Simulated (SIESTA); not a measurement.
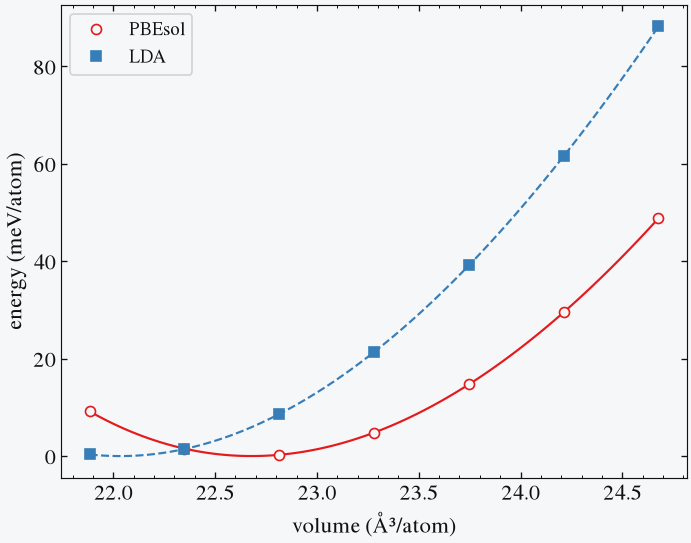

The figure shows the energy against volume, with one curve for each functional, for Zr (space group P6_3/mmc).

Method: DFT in numerical atomic orbitals with pseudopotentials, no spin polarisation; energies at scaled volumes of the given cell, shape and fractions fixed, counted from the fit's minimum, third-order Birch-Murnaghan fit (SIESTA 5.4.2). All runs: no spin polarisation.

- k mesh: 9×9×5
- occupations: Fermi–Dirac
- smearing width: 0.05 eV
- potentials: PseudoDojo 0.4 standard, converted to PSML, two zetas on semicore shells

Question: Order the curves by fitted equilibrium volume, smallest first.

Answer: LDA 22.034, PBEsol 22.679 Å³/atom.

Question: Order the curves by fitted bulk modulus, smallest first.

Answer: PBEsol 100.2, LDA 105.0 GPa.

Keep in mind: mulliken charges mean little with such far-reaching orbitals; the atomic fractions, and in a volume scan the shape, are frozen while scaling, which makes layered, chain and framework solids too stiff.

Cost: 16 timed runs behind this (inputs of 2 atoms) needed 58 s to 20 min of wall time each (median 2.6 min), on one thread of Arm Neoverse V1 or Intel Xeon at 2.5 GHz (Skylake/Cascade Lake). The hosts were shared with other jobs.
